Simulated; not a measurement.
# MoS3: geometry relaxation (part 1 of 3)

- system: MoS3 (slab, 4 atoms in the cell)
- method: DFT PBE+D3(BJ), scalar-relativistic, plane waves, PAW, PAW set soft_1, spin-polarised

The structure derives from an entry of the Crystallography Open Database. The input holds or restrains some coordinates. Figures and captions count atoms from 1; the log counts them from 0 in places.

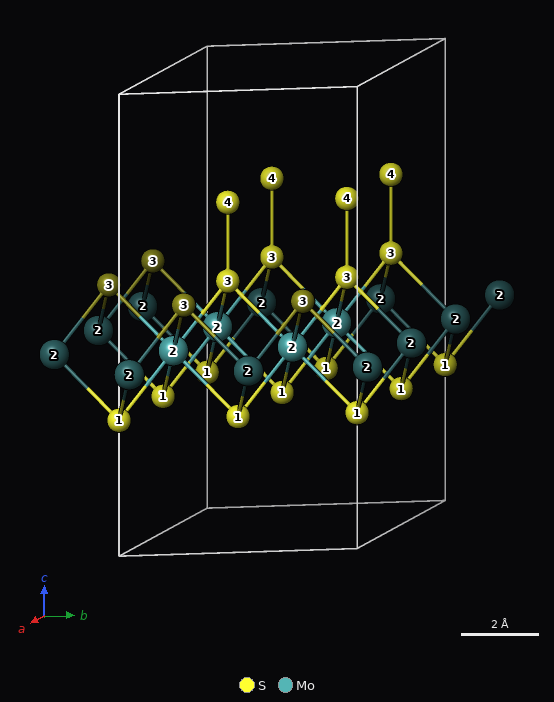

Figure 1. The starting structure (ball-and-stick view of the 2 × 2 repeat of the cell, with the vacuum cut short, seen slightly off an axis; neighbours outside the cell are drawn fainter; atoms are numbered from 1 in the order of the input). Near neighbours in the crystal (not all of them lie inside the picture): S has 3 Mo at 2.42 Å; Mo has 6 S at 2.42 Å; S has 3 Mo at 2.42 Å and 1 S at 2.10 Å; S has 1 S at 2.10 Å.

## Input
```yaml
crystal:
  lattice:
    - [3.1346592718, 0.0, 0.0]
    - [-1.5673296359, 2.7146945616, 0.0]
    - [0.0, 0.0, 18.7187882837]
  atoms:
    - { symbol: S, position: [0.0, 0.0, 0.2136890454] }
    - { symbol: Mo, position: [0.6666666667, 0.3333333333, 0.2996665199] }
    - { symbol: S, position: [0.3333333333, 0.6666666667, 0.3856439944] }
    - { symbol: S, position: [0.3333333333, 0.6666666667, 0.4978307432], spin: 2.0 }
basis:
  ecutwfc: 420
kpoints:
  mp_grid: { grid: [9, 9, 1] }
hamiltonian:
  xc: pbe
  pseudopotentials: { kind: paw, paw: { folder: soft_1 } }
  dispersion: d3bj
scf:
  occupations: { method: gaussian, width: 0.1 }
output:
  forces: true
  eigenvalues: true
  populations: true
  write_density: true
  write_potential: true
  elf: true
  volumetric_format: npy
magnetization:
  spin_polarized: true
relax:
  adjacent_minimum: "off"
  f_tol: 0.025
  max_steps: 16
  constraints: [{ sites: [0, 1, 2] }, { sites: [3], fix: xy }]
efield:
  axis: 3
  dipole_correction: true
  ramp_width: 0.04
```

Machine: 1 thread of Intel Xeon (Granite Rapids), 32 GiB of memory available, shared host.

Command:
```bash
dft run input.yaml --threads 1 --pin off --max-ram 3072MiB --backend cpu --events-out ev --progress --plain --runs-dir out
```

## Log
```
Engine: dft, x86_64-unknown-linux-gnu
Pseudopotentials: kind: paw
Pseudopotential: S, paw, valence charge 6, recommended cutoff 420 eV (normal), [file]
Pseudopotential: Mo, paw, valence charge 14, recommended cutoff 420 eV (normal), [file]
Functional definition: PBE
  parameter kappa = 0.804
  parameter beta = 0.06672455060314922
  exchange = pbe_x(kappa = kappa, mu = beta*pi^2/3)
  correlation = pbe_c(beta = beta)
Crystal: 4 atoms, lattice volume = 159.290 Å³
Basis set: ecut = 420 eV, 3075 PW (Γ), exchange–correlation on 48×48×256 points (8 copies of the dense FFT grid, shifted against one another)
Bands: 21, of which v1, the nominal top of the filled ones, is band 16 counted from 1 (15 counted from 0)
Symmetry: 6 space group operations
k-points: 12 of 81 (time reversal used)
Non-local potential: S, projectors of the file, l = 0: 2, l = 1: 2, l = 2: 1
Non-local potential: Mo, projectors of the file, l = 0: 3, l = 1: 2, l = 2: 2, l = 3: 1
PAW form: soft (Blöchl's): semilocal exchange-correlation on the pseudo side does not see the compensation charge
PAW one-centre angular grid: S, 110 points (default); XC on 64 Gauss nodes
PAW one-centre angular grid: Mo, 590 points (default); XC on 64 Gauss nodes
Initial density: superposition of atomic densities (neutral atoms: chi_scale 0, normalization atom)
Starting moments: Σ|m| = 2 μB on 1 of 4 sites
Initial wavefunctions: pseudopotential atomic-orbital guess
Functional: x = pbe(κ = 0.804, μ = 0.2195149727645171), c = pbe(β = 0.06672455060314922)
SCF iter   1: F=—  HF=-7664.629838 eV  |F-HF|=—  |Δ(HF+E_count)|=         —  Δρ=2.68e-2 (↑2.68e-2 ↓2.54e-2)  dr2=6.14e0  dr2_m=1.60e-1  M=0.949 μB ∫|m|=1.048 μB  β_m=0.57  ethr=3.10e-3  p=0.000 e·Å  D=1.93e-7 V/Å  ΔV_dip=-0.00 eV  dr2_dipole=5.34e-1  V_vac-E_F(+/−)=5.19/5.19 eV  ⟨swp⟩=11.0  Hψ=3788  notcnv=0
Mixer restart at iter 1: flushing history
efield: sawtooth ramp at fractional position 0.8358 (placed from the atoms, in the widest stretch of the axis that holds none; the zero of the levels goes with the place), width 0.0400; the density the first Hamiltonian is built on has a dipole p = 0.000 e·Å; the dipole correction subtracts the counter field D = 1.93e-7 V/Å, which shifts the + side's vacuum level by -0.00 eV against the − side's; the planar-averaged density in the ramp window peaks in size at 1.2e-6 e/Å³
preconditioner: auto → LDOS  [metal: Δε(μ)=0.022 eV  Ē_g=8.875 eV  σ=0.100 eV  W_gap=0.12  n_scr=12 (ndim 8)  ℏωp=14.4 eV  f_vac=0.525  D(μ)=2.53/eV (n_scr^D=10)]
spin=Collinear: LDOS preconditioning applied to the charge; magnetization (m = ρ↑ − ρ↓) channel mixes plain (no charge-response kernel on spin).
SCF iter   2: F=—  HF=-7664.034170 eV  |F-HF|=—  |Δ(HF+E_count)|=   5.96e-1  Δρ=1.67e-2 (↑1.67e-2 ↓1.61e-2)  dr2=2.24e0  dr2_m=7.66e-2  M=0.667 μB ∫|m|=0.824 μB  β_m=0.51  ethr=3.10e-3  p=0.009 e·Å  D=9.93e-3 V/Å  ΔV_dip=-0.19 eV  dr2_dipole=1.32e-1  V_vac-E_F(+/−)=5.00/5.19 eV  ⟨swp⟩=2.8  Hψ=1117  notcnv=0  defer=13
density mixer auto → msr1: a metal under ldos (density of states about μ 1.01 of a free-electron gas's, 12 screened modes)
SCF iter   3: F=—  HF=-7664.002776 eV  |F-HF|=—  |Δ(HF+E_count)|=   3.14e-2  Δρ=4.07e-3 (↑4.00e-3 ↓4.07e-3)  dr2=8.72e-2  dr2_m=7.90e-3  M=0.375 μB ∫|m|=0.494 μB  β_m=0.62  ethr=3.10e-3  p=0.040 e·Å  D=4.55e-2 V/Å  ΔV_dip=-0.85 eV  dr2_dipole=2.02e-2  V_vac-E_F(+/−)=4.47/5.32 eV  ⟨swp⟩=3.8  Hψ=1062  notcnv=0  defer=13
SCF iter   4: F=—  HF=-7664.133061 eV  |F-HF|=—  |Δ(HF+E_count)|=         —  Δρ=5.02e-3 (↑4.14e-3 ↓5.02e-3)  dr2=7.23e-2  dr2_m=2.83e-2  M=0.113 μB ∫|m|=0.177 μB  β_m=0.62  ethr=2.73e-4  p=0.038 e·Å  D=4.26e-2 V/Å  ΔV_dip=-0.80 eV  dr2_dipole=2.11e-2  V_vac-E_F(+/−)=4.45/5.24 eV  ⟨swp⟩=2.8  Hψ=905  notcnv=0  defer=7
SCF iter   5: F=—  HF=-7664.104954 eV  |F-HF|=—  |Δ(HF+E_count)|=   2.81e-2  Δρ=1.91e-3 (↑1.57e-3 ↓1.91e-3)  dr2=1.91e-2  dr2_m=4.08e-3  M=0.110 μB ∫|m|=0.148 μB  β_m=0.79  ethr=2.26e-4  p=0.037 e·Å  D=4.16e-2 V/Å  ΔV_dip=-0.78 eV  dr2_dipole=6.72e-3  V_vac-E_F(+/−)=4.40/5.18 eV  ⟨swp⟩=1.2  Hψ=519  notcnv=0  defer=8
SCF iter   6: F=—  HF=-7664.103818 eV  |F-HF|=—  |Δ(HF+E_count)|=   1.14e-3  Δρ=5.93e-4 (↑5.24e-4 ↓5.93e-4)  dr2=5.54e-4  dr2_m=4.09e-4  M=0.078 μB ∫|m|=0.093 μB  β_m=0.73  ethr=5.98e-5  p=0.033 e·Å  D=3.77e-2 V/Å  ΔV_dip=-0.71 eV  dr2_dipole=1.89e-4  V_vac-E_F(+/−)=4.42/5.13 eV  ⟨swp⟩=2.1  Hψ=712  notcnv=0  defer=8
SCF iter   7: F=—  HF=-7664.104066 eV  |F-HF|=—  |Δ(HF+E_count)|=   2.48e-4  Δρ=3.56e-4 (↑3.34e-4 ↓3.56e-4)  dr2=3.44e-5  dr2_m=1.68e-4  M=0.061 μB ∫|m|=0.069 μB  β_m=0.87  ethr=1.73e-6  p=0.032 e·Å  D=3.66e-2 V/Å  ΔV_dip=-0.68 eV  dr2_dipole=8.85e-6  V_vac-E_F(+/−)=4.43/5.12 eV  ⟨swp⟩=2.5  Hψ=964  notcnv=0  defer=8
SCF iter   8: F=—  HF=-7664.104262 eV  |F-HF|=—  |Δ(HF+E_count)|=   1.95e-4  Δρ=2.52e-4 (↑2.52e-4 ↓2.49e-4)  dr2=1.08e-4  dr2_m=8.40e-5  M=0.036 μB ∫|m|=0.041 μB  β_m=0.93  ethr=1.07e-7  p=0.032 e·Å  D=3.69e-2 V/Å  ΔV_dip=-0.69 eV  dr2_dipole=2.84e-6  V_vac-E_F(+/−)=4.43/5.12 eV  ⟨swp⟩=3.2  Hψ=1167  notcnv=0  defer=8
SCF iter   9: F=—  HF=-7664.104293 eV  |F-HF|=—  |Δ(HF+E_count)|=   3.13e-5  Δρ=7.15e-5 (↑7.15e-5 ↓6.85e-5)  dr2=4.01e-5  dr2_m=2.94e-6  M=0.002 μB ∫|m|=0.003 μB  β_m=0.82  ethr=1.07e-7  p=0.032 e·Å  D=3.68e-2 V/Å  ΔV_dip=-0.69 eV  dr2_dipole=9.74e-9  V_vac-E_F(+/−)=4.43/5.12 eV  ⟨swp⟩=3.1  Hψ=1155  notcnv=0  defer=8
SCF iter  10: F=—  HF=-7664.104281 eV  |F-HF|=—  |Δ(HF+E_count)|=   1.17e-5  Δρ=1.99e-5 (↑1.78e-5 ↓1.99e-5)  dr2=1.56e-6  dr2_m=2.47e-7  M=-0.003 μB ∫|m|=0.005 μB  β_m=0.81  ethr=1.07e-7  p=0.032 e·Å  D=3.68e-2 V/Å  ΔV_dip=-0.69 eV  dr2_dipole=3.91e-8  V_vac-E_F(+/−)=4.43/5.12 eV  ⟨swp⟩=2.4  Hψ=936  notcnv=0  defer=8
SCF iter  11: F=—  HF=-7664.104282 eV  |F-HF|=—  |Δ(HF+E_count)|=   1.32e-6  Δρ=1.11e-5 (↑1.11e-5 ↓8.88e-6)  dr2=6.42e-8  dr2_m=1.34e-7  M=-0.001 μB ∫|m|=0.001 μB  β_m=0.85  ethr=4.87e-9  p=0.032 e·Å  D=3.68e-2 V/Å  ΔV_dip=-0.69 eV  dr2_dipole=5.51e-9  V_vac-E_F(+/−)=4.43/5.12 eV  ⟨swp⟩=2.8  Hψ=994  notcnv=0  defer=8
SCF iter  12: F=—  HF=-7664.104282 eV  |F-HF|=—  |Δ(HF+E_count)|=   6.35e-8  Δρ=2.83e-6 (↑2.17e-6 ↓2.83e-6)  dr2=5.61e-9  dr2_m=8.40e-9  M=0.000 μB ∫|m|=0.000 μB  β_m=0.92  ethr=2.01e-10  p=0.032 e·Å  D=3.68e-2 V/Å  ΔV_dip=-0.69 eV  dr2_dipole=5.90e-10  V_vac-E_F(+/−)=4.43/5.12 eV  ⟨swp⟩=3.2  Hψ=1165  notcnv=0  defer=8
SCF iter  13: F=-7664.104283 eV  HF=-7664.104283 eV  |F-HF|=5.08e-10  |Δ(HF+E_count)|=   2.28e-8  Δρ=1.24e-6 (↑1.24e-6 ↓7.32e-7)  dr2=2.33e-9  dr2_m=1.10e-9  M=0.000 μB ∫|m|=0.000 μB  ethr=1.75e-11  p=0.032 e·Å  D=3.68e-2 V/Å  ΔV_dip=-0.69 eV  dr2_dipole=4.55e-12  V_vac-E_F(+/−)=4.43/5.12 eV  ⟨swp⟩=11.5  Hψ=4230  notcnv=0
WARN: the starting moments were not kept: the SCF closed with an absolute magnetisation of 2.9e-4 μB, where they sum to 2 μB in size (1 site). That is at most 0.1 of that sum. Measured as dr2_m measures the in/out step, that magnetisation stands 1.8e-8 eV from none, at or under the dr2_threshold of 1.6e-5 eV: it is no larger than a step whose dr2_m would equal this threshold. The system may hold no moment; this SCF shows only that its start led to no more than that. To try another start: raise the starting moments (crystal.atoms[].spin, magnetization.per_species, magnetization.initial_magnetization, or on a non-collinear deck that types none of these the spinor_matrix: blocks that start its atoms; where the total moment is fixed, keep their sum and leave initial_magnetization as it is; typed ones take the place of any that the run laid by itself, positive ones on a crystal's lanthanoids without a Hubbard term where scf.initial_density.shell_occupations: [] is typed) or, if the notice of its spin-set hold's release reads "site moments contracting" or "site moments show no strong build", lengthen the hold (scf.mixing.spin_hold: { on: { confirm: 4 } }). Each may lead to a state that holds a moment. A second SCF, from the converged charge density, with the starting moments and any scf.initial_density.shell_occupations laid on it anew, would have followed, and was not run: the deck does not ask for one (magnetization.retry_lost_moments is false, the default). To let it run, set magnetization.retry_lost_moments: true and run the deck again, where that key's refused combinations let it; where memory then withholds it, that run's warning says so.
SCF 1 converged in 13 iterations: F = -7664.104283 eV  dr2 = 2.33e-9
  greatest PAW one-centre occupation: 0.999 electrons in one spin orbital (limit 2), on the Mo atom at site 1 (counted from 0), in its partial waves of l = 0
relax step   1: F+E_penalty+E_count = -7664.10428252 eV  Δ(F+E_penalty+E_count) = +0.000e0 eV  max|allowed force component| = 2.201e0 eV/Å  Δτ_max = 0.0000 Å  (13 SCF iters, dr2 threshold 1.56e-5 eV, accepted)
Initial density: handed on by an earlier stage of this run
Starting moments: Σ|m| = 2 μB on 1 of 4 sites; this step starts from the density that it was given
Initial wavefunctions: those handed on with the density
iter 1 solved again at ethr=5.52e-4 eV; its pass at ethr=3.10e-3 eV (dr2=1.77e-1 eV) is discarded
SCF iter   1: F=—  HF=-7664.275850 eV  |F-HF|=—  |Δ(HF+E_count)|=         —  Δρ=4.43e-3 (↑3.72e-3 ↓4.43e-3)  dr2=1.66e-1  dr2_m=1.24e-2  M=0.005 μB ∫|m|=0.077 μB  β_m=0.30  ethr=5.52e-4  p=0.032 e·Å  D=3.68e-2 V/Å  ΔV_dip=-0.69 eV  dr2_dipole=3.96e-2  V_vac-E_F(+/−)=4.39/5.08 eV  ⟨swp⟩=1.2  Hψ=2461  notcnv=0  defer=8
efield: sawtooth ramp at fractional position 0.8358 (handed on by an earlier solve), width 0.0400; the density the first Hamiltonian is built on has a dipole p = 0.032 e·Å; the dipole correction subtracts the counter field D = 3.68e-2 V/Å, which shifts the + side's vacuum level by -0.69 eV against the − side's; the planar-averaged density in the ramp window peaks in size at 1.3e-6 e/Å³
preconditioner: auto → LDOS  [metal: Δε(μ)=0.067 eV  Ē_g=8.470 eV  σ=0.100 eV  W_gap=0.36  n_scr=12 (ndim 8)  ℏωp=14.4 eV  f_vac=0.543  D(μ)=1.51/eV (n_scr^D=6)]
spin=Collinear: LDOS preconditioning applied to the charge; magnetization (m = ρ↑ − ρ↓) channel mixes plain (no charge-response kernel on spin).
SCF iter   2: F=—  HF=-7664.277567 eV  |F-HF|=—  |Δ(HF+E_count)|=   1.72e-3  Δρ=2.71e-3 (↑2.63e-3 ↓2.71e-3)  dr2=5.45e-2  dr2_m=6.71e-3  M=0.004 μB ∫|m|=0.065 μB  β_m=0.44  ethr=5.17e-4  p=0.038 e·Å  D=4.37e-2 V/Å  ΔV_dip=-0.82 eV  dr2_dipole=1.65e-2  V_vac-E_F(+/−)=4.24/5.06 eV  ⟨swp⟩=1.3  Hψ=522  notcnv=0  defer=8
density mixer auto → msr1: a metal under ldos (density of states about μ 1.02 of a free-electron gas's, 12 screened modes)
SCF iter   3: F=—  HF=-7664.297918 eV  |F-HF|=—  |Δ(HF+E_count)|=   2.04e-2  Δρ=1.38e-3 (↑1.38e-3 ↓8.56e-4)  dr2=5.74e-3  dr2_m=1.50e-3  M=0.003 μB ∫|m|=0.030 μB  β_m=0.68  ethr=1.70e-4  p=0.039 e·Å  D=4.48e-2 V/Å  ΔV_dip=-0.84 eV  dr2_dipole=1.02e-3  V_vac-E_F(+/−)=4.22/5.06 eV  ⟨swp⟩=2.1  Hψ=709  notcnv=0  defer=10
SCF iter   4: F=—  HF=-7664.302227 eV  |F-HF|=—  |Δ(HF+E_count)|=   4.31e-3  Δρ=3.99e-4 (↑2.43e-4 ↓3.99e-4)  dr2=1.24e-3  dr2_m=2.60e-5  M=0.001 μB ∫|m|=0.007 μB  β_m=0.65  ethr=1.79e-5  p=0.033 e·Å  D=3.71e-2 V/Å  ΔV_dip=-0.69 eV  dr2_dipole=3.68e-5  V_vac-E_F(+/−)=4.39/5.09 eV  ⟨swp⟩=2.5  Hψ=797  notcnv=0  defer=9
SCF iter   5: F=—  HF=-7664.302032 eV  |F-HF|=—  |Δ(HF+E_count)|=   1.95e-4  Δρ=1.44e-4 (↑1.44e-4 ↓9.73e-5)  dr2=1.22e-4  dr2_m=1.10e-5  M=0.001 μB ∫|m|=0.005 μB  β_m=0.62  ethr=3.86e-6  p=0.035 e·Å  D=3.92e-2 V/Å  ΔV_dip=-0.73 eV  dr2_dipole=8.59e-8  V_vac-E_F(+/−)=4.35/5.09 eV  ⟨swp⟩=2.2  Hψ=755  notcnv=0  defer=9
iter 6 did not close the SCF: its close was put off for a magnetic moment that had not settled (scf_convergence_deferred on its scf_iter line)
SCF iter   6: F=-7664.302036 eV  HF=-7664.302056 eV  |F-HF|=2.05e-5  |Δ(HF+E_count)|=   2.47e-5  Δρ=6.64e-5 (↑6.64e-5 ↓3.46e-5)  dr2=2.09e-5  dr2_m=2.57e-6  M=0.001 μB ∫|m|=0.003 μB  β_m=0.63  ethr=3.13e-7  p=0.034 e·Å  D=3.89e-2 V/Å  ΔV_dip=-0.73 eV  dr2_dipole=6.39e-6  V_vac-E_F(+/−)=4.36/5.08 eV  ⟨swp⟩=17.5  Hψ=5740  notcnv=0
iter 7 did not close the SCF: its close was put off for a magnetic moment that had not settled (scf_convergence_deferred on its scf_iter line)
SCF iter   7: F=-7664.302061 eV  HF=-7664.302060 eV  |F-HF|=7.07e-7  |Δ(HF+E_count)|=   3.38e-6  Δρ=2.35e-5 (↑2.35e-5 ↓1.95e-5)  dr2=2.96e-7  dr2_m=6.17e-7  M=0.000 μB ∫|m|=0.002 μB  β_m=0.82  ethr=6.54e-8  p=0.034 e·Å  D=3.89e-2 V/Å  ΔV_dip=-0.73 eV  dr2_dipole=4.72e-8  V_vac-E_F(+/−)=4.36/5.09 eV  ⟨swp⟩=13.1  Hψ=4961  notcnv=0
SCF iter   8: F=-7664.302061 eV  HF=-7664.302061 eV  |F-HF|=1.74e-7  |Δ(HF+E_count)|=   1.37e-6  Δρ=6.41e-6 (↑5.62e-6 ↓6.41e-6)  dr2=2.47e-7  dr2_m=3.04e-8  M=0.000 μB ∫|m|=0.000 μB  ethr=9.25e-10  p=0.034 e·Å  D=3.90e-2 V/Å  ΔV_dip=-0.73 eV  dr2_dipole=4.00e-9  V_vac-E_F(+/−)=4.36/5.09 eV  ⟨swp⟩=9.5  Hψ=4538  notcnv=0
the starting moments were not kept: the SCF closed with an absolute magnetisation of 4.9e-4 μB, where they sum to 2 μB in size (1 site). That is at most 0.1 of that sum. Measured as dr2_m measures the in/out step, that magnetisation stands 3.7e-8 eV from none, at or under the dr2_threshold of 1.0e-4 eV: it is no larger than a step whose dr2_m would equal this threshold.
SCF 2 converged in 8 iterations: F = -7664.302061 eV  dr2 = 2.47e-7
[... from here on the iterations of each SCF are left out, up to the last one ...]
relax step   2: F+E_penalty+E_count = -7664.30206102 eV  Δ(F+E_penalty+E_count) = -1.978e-1 eV  max|allowed force component| = 1.146e0 eV/Å  Δτ_max = 0.1114 Å  (8 SCF iters, dr2 threshold 1.00e-4 eV, accepted)
efield: sawtooth ramp at fractional position 0.8358 (handed on by an earlier solve), width 0.0400; the density the first Hamiltonian is built on has a dipole p = 0.034 e·Å; the dipole correction subtracts the counter field D = 3.90e-2 V/Å, which shifts the + side's vacuum level by -0.73 eV against the − side's; the planar-averaged density in the ramp window peaks in size at 1.3e-6 e/Å³
preconditioner: auto → none  [insulator: Δε(μ)=0.165 eV  Ē_g=8.772 eV  σ=0.100 eV  W_gap=0.76  n_scr=12 (ndim 8)  ℏωp=14.4 eV  f_vac=0.549  D(μ)=0.77/eV (n_scr^D=4)  ε∞_Penn≈3.7]
density mixer auto → broyden: gapped, with few screened modes (density of states about μ 0.81 of a free-electron gas's, 12 screened modes)
the starting moments were not kept: the SCF closed with an absolute magnetisation of 1.7e-4 μB, where they sum to 2 μB in size (1 site). That is at most 0.1 of that sum. Measured as dr2_m measures the in/out step, that magnetisation stands 3.8e-9 eV from none, at or under the dr2_threshold of 8.2e-5 eV: it is no larger than a step whose dr2_m would equal this threshold.
SCF 3 converged in 11 iterations: F = -7664.301448 eV  dr2 = 3.83e-7
relax step   3: F+E_penalty+E_count = -7664.30144793 eV  Δ(F+E_penalty+E_count) = +6.131e-4 eV  max|allowed force component| = 1.466e0 eV/Å  Δτ_max = 0.1160 Å  (11 SCF iters, dr2 threshold 8.20e-5 eV, rejected (line search))
efield: sawtooth ramp at fractional position 0.8358 (handed on by an earlier solve), width 0.0400; the density the first Hamiltonian is built on has a dipole p = 0.039 e·Å; the dipole correction subtracts the counter field D = 4.40e-2 V/Å, which shifts the + side's vacuum level by -0.82 eV against the − side's; the planar-averaged density in the ramp window peaks in size at 1.3e-6 e/Å³
preconditioner: auto → none  [insulator: Δε(μ)=0.242 eV  Ē_g=8.619 eV  σ=0.100 eV  W_gap=0.91  n_scr=12 (ndim 8)  ℏωp=14.4 eV  f_vac=0.545  D(μ)=0.35/eV (n_scr^D=2)  ε∞_Penn≈3.8]
preconditioner: auto → LDOS  [metal: Δε(μ)=0.026 eV  Ē_g=8.542 eV  σ=0.100 eV  W_gap=0.15  n_scr=12 (ndim 8)  ℏωp=14.4 eV  f_vac=0.545  D(μ)=1.67/eV (n_scr^D=8)]
spin=Collinear: LDOS preconditioning applied to the charge; magnetization (m = ρ↑ − ρ↓) channel mixes plain (no charge-response kernel on spin).
density mixer auto → msr1: a metal under ldos (density of states about μ 1.00 of a free-electron gas's, 12 screened modes)
the starting moments were not kept: the SCF closed with an absolute magnetisation of 6.9e-6 μB, where they sum to 2 μB in size (1 site). That is at most 0.1 of that sum. Measured as dr2_m measures the in/out step, that magnetisation stands 4.3e-12 eV from none, at or under the dr2_threshold of 1.0e-7 eV: it is no larger than a step whose dr2_m would equal this threshold.
SCF 4 converged in 13 iterations: F = -7664.339346 eV  dr2 = 1.50e-11
relax step   4: F+E_penalty+E_count = -7664.33934641 eV  Δ(F+E_penalty+E_count) = -3.729e-2 eV  max|allowed force component| = 7.191e-2 eV/Å  Δτ_max = 0.0580 Å  (13 SCF iters, accepted)
```

The PBE+D3(BJ) relaxation behind this (4 atoms in its input) needed 39 s (wall time) on one thread of Intel Xeon 6975P-C (Granite Rapids). The machine was shared, and the program was a development build.
